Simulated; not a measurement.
System: ZnS, space group P6_3mc (No. 186).

The given structure:
```
CELL_PARAMETERS angstrom
3.84407 0.00000 0.00000
-1.92203 3.32906 0.00000
0.00000 0.00000 6.30464
ATOMIC_POSITIONS crystal
Zn 0.33333 0.66667 0.00027
Zn 0.66667 0.33333 0.50027
S 0.33333 0.66667 0.37473
S 0.66667 0.33333 0.87473
```

Computed with an electronic-structure code: energy, stress and cell of a relaxed crystal along a series of strains, atoms and what the cell freedom names relaxed within the symmetry; plane waves with PAW datasets, Γ-centred k mesh; energies extrapolated to zero smearing. Level: PBE, no spin polarisation.

- wave cutoff: 420 eV
- k mesh: 12×12×4
- occupations: Gaussian
- smearing width: 0.02 eV
- strain kind: isotropic
- cell freedom: cell held, all vectors scaled

Describe the result: the energy change against strain. The strain takes the values −3, −2, −1, 0, 1, 2, 3 %.

The energy rises on both sides of the starting structure, which is therefore the lowest of these points. The energy change is 39.79 meV/atom at strain −3 % and 31.41 meV/atom at 3 %; the lowest computed point is at strain 0 % (0.00 meV/atom).

```tsv
strain (%)	energy change (meV/atom)
-3	39.79
-2	17.20
-1	4.24
0	0.00
1	3.62
2	14.33
3	31.41
```

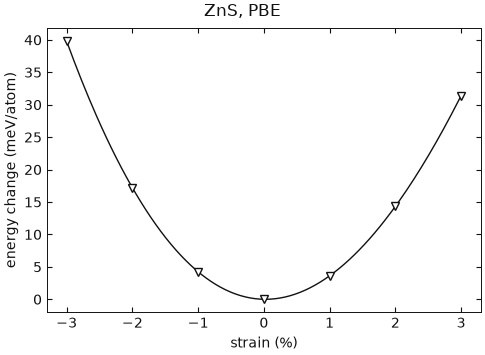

Wall-clock times with 4 atoms in the input: PBE single point, 2.3 s on one thread of AMD EPYC 9R45 (Zen 5); PBE relaxation (6 runs), 7 to 12 s each on one thread of Intel Xeon 6975P-C (Granite Rapids). This isn't a like-for-like benchmark. The hosts were shared, and the program was a development build.
